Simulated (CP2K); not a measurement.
# Energy of CuI along an even scaling of the cell

System: CuI (F-43m, 2 atoms in the cell).
Method: Kohn-Sham DFT of a periodic cell, LDA, GTH-PADE with UZH-DZVP basis, no spin polarisation (CP2K 2026.2).

The 6 runs differ only in the geometry, by an even scaling of the cell at fixed fractional positions. The structure derives from an entry of the Crystallography Open Database.

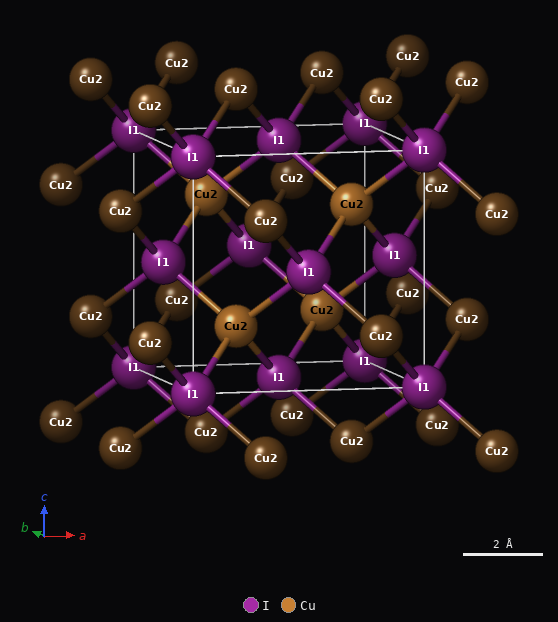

Figure 1. The structure of run 4 (ball-and-stick view of the cell 4 times as large as that of the calculation, set on its symmetry axes, seen slightly off an axis; neighbours outside the cell are drawn fainter; atoms are numbered from 1 in the order of the input). An atom can appear more than once, as a periodic image.

## Input of run 4
```
&GLOBAL
  PROJECT cui_eos
  RUN_TYPE ENERGY_FORCE
  PRINT_LEVEL LOW
&END GLOBAL
&FORCE_EVAL
  METHOD QS
  STRESS_TENSOR ANALYTICAL
  &DFT
    BASIS_SET_FILE_NAME BASIS_MOLOPT_UZH
    POTENTIAL_FILE_NAME GTH_POTENTIALS
    WFN_RESTART_FILE_NAME previous-RESTART.kp
    &MGRID
      CUTOFF 450
      REL_CUTOFF 60
      NGRIDS 4
    &END MGRID
    &QS
      METHOD GPW
      EPS_DEFAULT 1.0E-10
    &END QS
    &KPOINTS
      SCHEME MONKHORST-PACK 8 8 8
      GAMMA_CENTERED T
      SYMMETRY T
      SYMMETRY_BACKEND SPGLIB
    &END KPOINTS
    &SCF
      SCF_GUESS RESTART
      EPS_SCF 1.0E-6
      MAX_SCF 100
      ADDED_MOS 13
      CHOLESKY OFF
      EPS_EIGVAL 1.0E-7
      &DIAGONALIZATION ON
        ALGORITHM STANDARD
      &END DIAGONALIZATION
      &MIXING ON
        METHOD BROYDEN_MIXING
        ALPHA 0.4
        BETA 1.5
        NBUFFER 8
      &END MIXING
      &SMEAR ON
        METHOD FERMI_DIRAC
        ELECTRONIC_TEMPERATURE 580.23
      &END SMEAR
    &END SCF
    &XC
      &XC_FUNCTIONAL
        &LDA_X
        &END LDA_X
        &LDA_C_PW
        &END LDA_C_PW
      &END XC_FUNCTIONAL
    &END XC
    &PRINT
      &KPOINTS ON
      &END KPOINTS
      &MULLIKEN ON
      &END MULLIKEN
      &MO ON
        ENERGIES T
        OCCUPATION_NUMBERS T
        &EACH
          QS_SCF 0
        &END EACH
        ADD_LAST NUMERIC
      &END MO
    &END PRINT
  &END DFT
  &SUBSYS
    &CELL
      A 4.3155812180 0.0000000000 0.0000000000
      B 2.1577906090 3.7374029669 0.0000000000
      C 2.1577906090 1.2458009889 3.5236573092
      PERIODIC XYZ
    &END CELL
    &COORD
      SCALED
      I   0.0000000000 0.0000000000 0.0000000000
      Cu  0.7500000000 0.7500000000 0.7500000000
    &END COORD
    &KIND I
      BASIS_SET DZVP-MOLOPT-PBE-GTH-q7
      POTENTIAL GTH-PADE-q7
    &END KIND
    &KIND Cu
      BASIS_SET DZVP-MOLOPT-PBE-GTH-q11
      POTENTIAL GTH-PADE-q11
    &END KIND
    &PRINT
      &ATOMIC_COORDINATES ON
      &END ATOMIC_COORDINATES
      &CELL ON
      &END CELL
      &SYMMETRY ON
      &END SYMMETRY
    &END PRINT
  &END SUBSYS
  &PRINT
    &FORCES ON
    &END FORCES
    &STRESS_TENSOR ON
    &END STRESS_TENSOR
  &END PRINT
&END FORCE_EVAL
```

Command:
```bash
OMP_NUM_THREADS=2 cp2k.psmp -i cui_eos.inp -o cui_eos.out
```

Lattice vectors (Å) and fractional positions of run 4:
```
   4.315581    0.000000    0.000000
   2.157791    3.737403    0.000000
   2.157791    1.245801    3.523657
I   0.000000  0.000000  0.000000
Cu  0.750000  0.750000  0.750000
```

Run 5 differs from it as follows:
```diff
-      A 4.3155812180 0.0000000000 0.0000000000
-      B 2.1577906090 3.7374029669 0.0000000000
-      C 2.1577906090 1.2458009889 3.5236573092
+      A 4.3436052579 0.0000000000 0.0000000000
+      B 2.1718026290 3.7616724974 0.0000000000
+      C 2.1718026290 1.2538908324 3.5465388420
```

## Results, with one run withheld

| run | volume per atom (Å³) | free energy per atom, from the lowest run given (meV) | pressure (GPa) | gap on the mesh (eV) |
| --- | --- | --- | --- | --- |
| 1 | 26.188 | 0.00 | 0.12 | 1.08 |
| 2 | 26.745 | 1.52 | −0.97 | 1.02 |
| 3 | 27.302 | 6.61 | −1.92 | 0.95 |
| 4 | 28.417 | 25.66 | −3.49 | 0.84 |
| 5 | 28.974 | ? | ? | ? |
| 6 | 29.531 | 54.25 | −4.68 | 0.74 |

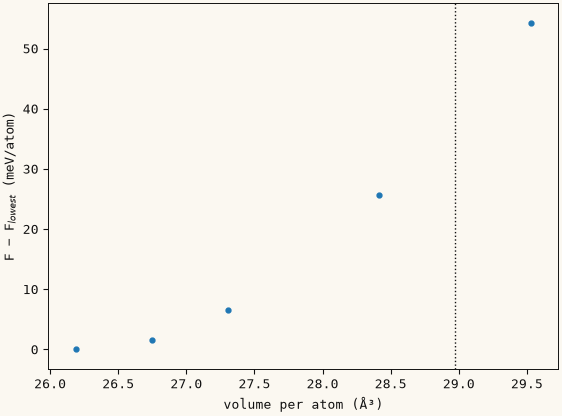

Figure 2. Free energy per atom of the runs given; the dotted line marks run 5.

Fit the runs given and predict run 5.

A cubic polynomial in V^(−2/3) (the Birch–Murnaghan form), fitted to the 5 runs given, misses them by at most 0.01 meV per atom. With x = V^(−2/3) − 0.10951 Å⁻², it reads F = 10.523 − 5600.2 x + 7.2823e+05 x² + 4.0672e+06 x³ (meV per atom). At run 5 it gives 38.92 meV per atom, and the run itself gives 38.92. The slope of the fit gives a pressure −dF/dV of −4.12 GPa there, and the run prints −4.12 GPa. The fit has its minimum at 26.243 Å³ per atom, where V d²F/dV² gives 53.8 GPa: the bulk modulus at this level, since symmetry fixes the shape and the positions. The gap on the mesh goes, without turning, from 1.08 eV in run 1 to 0.74 eV in run 6; run 5 has 0.79 eV. These are gaps of this functional on this mesh, which can miss the band edges; they aren't the measured gap.

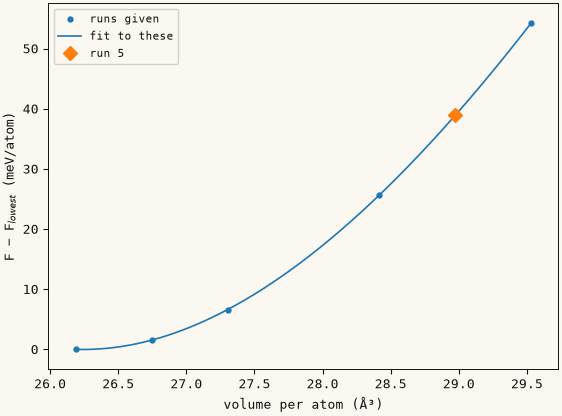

Figure 3. The fit and the withheld run.

## Some lines of the output (run 5)
```
[...]
 CELL| Volume [angstrom^3]:                                            57.947680
 CELL_REF| Volume [angstrom^3]:                                        57.947680
                        Smear method:                                FERMI_DIRAC
  Step     Update method      Time    Convergence         Total energy    Change
  Fermi energy:                                                 0.12398976630239
  Total energy:                                               -59.62209197660319
  Total energy (extrapolated to T->0):                        -59.62209191408504
 MO| E(Fermi):            0.123990 a.u.          3.373933 eV
```

Cost: 6 timed runs behind this (LDA single point; inputs of 2 atoms) took 23 to 25 s of wall time each (median 24 s), on 2 threads of Arm Neoverse V1. The hosts were shared, so the times are rough.
